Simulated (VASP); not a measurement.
System: rocksalt BaS, space group Fm-3m (No. 225), 2 atoms in the primitive cell.

```cif
data_structure
_symmetry_space_group_name_H-M 'P 1'
_symmetry_Int_Tables_number 1
_cell_length_a 4.5166
_cell_length_b 4.5166
_cell_length_c 4.5166
_cell_angle_alpha 60.000
_cell_angle_beta 60.000
_cell_angle_gamma 60.000
_cell_volume 65.15
loop_
_atom_site_label
_atom_site_type_symbol
_atom_site_fract_x
_atom_site_fract_y
_atom_site_fract_z
_atom_site_occupancy
Ba1 Ba 0.00000 0.00000 0.00000 1
S1 S 0.50000 0.50000 0.50000 1
```

Level of theory: PBE-EpsX, a hybrid whose share of exact exchange is set to 1/ε∞, VASP PAW PBE potentials, release 64 (Ba_sv, S), no spin polarisation, no spin-orbit coupling, 6×6×6 k mesh, 520 eV cutoff, Gaussian smearing of 0.02 eV; code VASP 6.6.1.

Predict the main features of the band structure and density of states. The path is Γ–X–W–K–Γ–L–U–W–L–K|U–X.

The bands leave a gap. The gap along this path is 3.41 eV and indirect, from the valence-band top at Γ to the conduction-band bottom at X; the smallest direct gap is 3.57 eV, at X. Three bands meet at the valence-band top at Γ: it is triply degenerate (spin aside). The direct gaps are 6.27 eV at W, 3.57 eV at X and 5.27 eV at K. Within the window shown, the tallest peak of the filled states lies 0.7 eV under the valence-band top, at about 4.8 states per eV and cell.

The PAW data sets were made with another functional. Spin-orbit coupling is left out, which matters for Ba. The cell was derived from a database entry in an earlier step, so it needn't be the measured one.

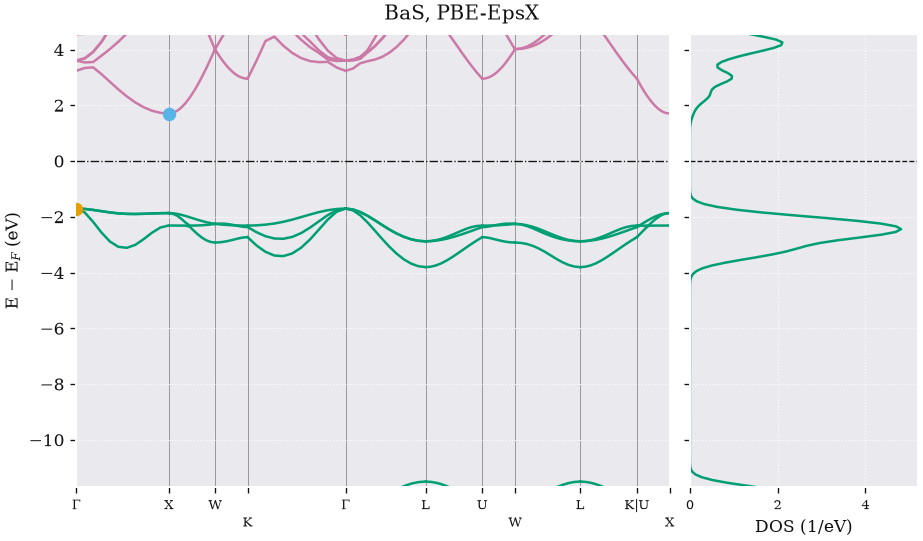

Band structure and density of states. Energies are counted from the Fermi level, put mid-gap where there is a gap. The DOS curve is built from the levels of the k mesh with Gaussians 0.55 eV wide, which also blur the band edges; ripples of that width can come from the mesh.

Cost: the PBE-EpsX band structure behind this (2 atoms in its input) took 83 min on one MPI rank of AMD EPYC 9R45 (Zen 5). Launch command: `mpirun -np 1 vasp_std > vasp.out`. The host was shared with other jobs.
